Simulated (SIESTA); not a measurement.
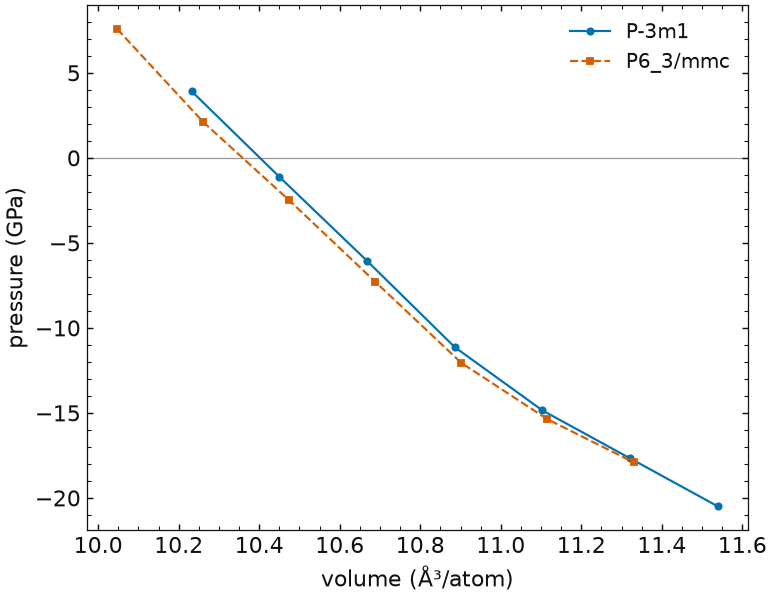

Calculation (SIESTA 5.4.2): DFT in numerical atomic orbitals with pseudopotentials, collinear spins; energies at scaled volumes of the given cell, shape and fractions fixed, counted from the fit's minimum, third-order Birch-Murnaghan fit. Level: PBEsol, collinear spin.

```tsv
setting	value
occupations	Fermi–Dirac
smearing width	0.05 eV
potentials	PseudoDojo 0.4 standard, converted to PSML, two zetas on semicore shells
```

Figure. Pressure against volume, with one curve for each structure, for Co.

Settings that differ: P-3m1: k mesh 9×9×5; P6_3/mmc: k mesh 9×9×3.

The fitted equilibrium volumes, smallest first, are P6_3/mmc 10.352, P-3m1 10.403 Å³/atom. The fitted bulk moduli, smallest first, are P6_3/mmc 247.7, P-3m1 277.5 GPa. For P-3m1, the pressure falls from 3.92 GPa at volume 10.23 Å³/atom to −20.48 GPa at 11.54 Å³/atom, and changes sign near 10.40 Å³/atom. For P6_3/mmc, the pressure falls from 7.59 GPa at volume 10.05 Å³/atom to −17.89 GPa at 11.33 Å³/atom, and changes sign near 10.36 Å³/atom.

Limits of the calculation: mulliken charges mean little with such far-reaching orbitals; short basis over semicore shells; the atomic fractions, and in a volume scan the shape, are frozen while scaling, which makes layered, chain and framework solids too stiff.

Cost: of two timed runs behind this (PBEsol equation of state; inputs of 2 to 4 atoms), the shorter took 9.1 min of wall time and the longer 23 min, on one thread of AMD EPYC 7R43 (Zen 3) or Arm Neoverse V1. The hosts were shared with other jobs, which can slow a run.
